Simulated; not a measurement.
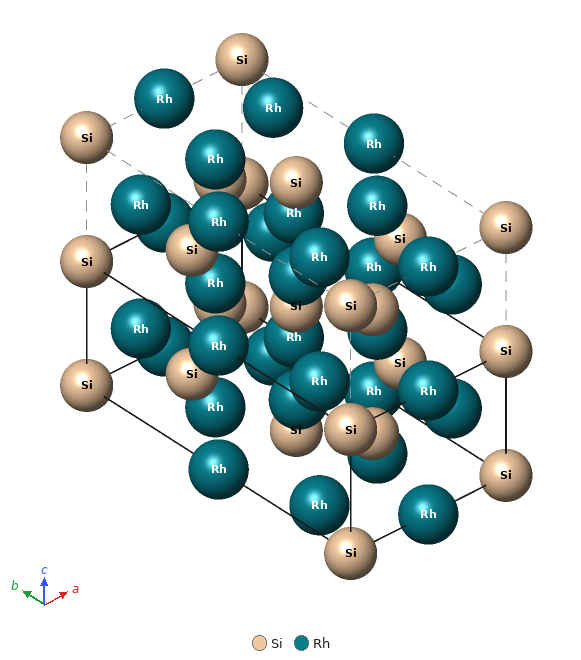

Drawn in the spheres-only manner and seen from a general direction. The conventional unit cell (solid box) is repeated to 1×1×2 cells.

This is Si3Rh5. Space group Pbam (No. 55), lattice primitive orthorhombic. Cell content 6 Si, 10 Rh; Z = 2.

The cell started as a structure listed in the Materials Project. Earlier steps of the study may have refined or changed the cell and positions. It was the input of a calculation with the program.

At this level of theory the cell isn't at rest (compressed, at 5 GPa), so its distances can differ from those at equilibrium, the more so the softer the solid.

Run time: the PBE single point behind this needed 12 s (wall time) on 4 threads of Intel Xeon Platinum 8488C (Sapphire Rapids). Shared host; development build.
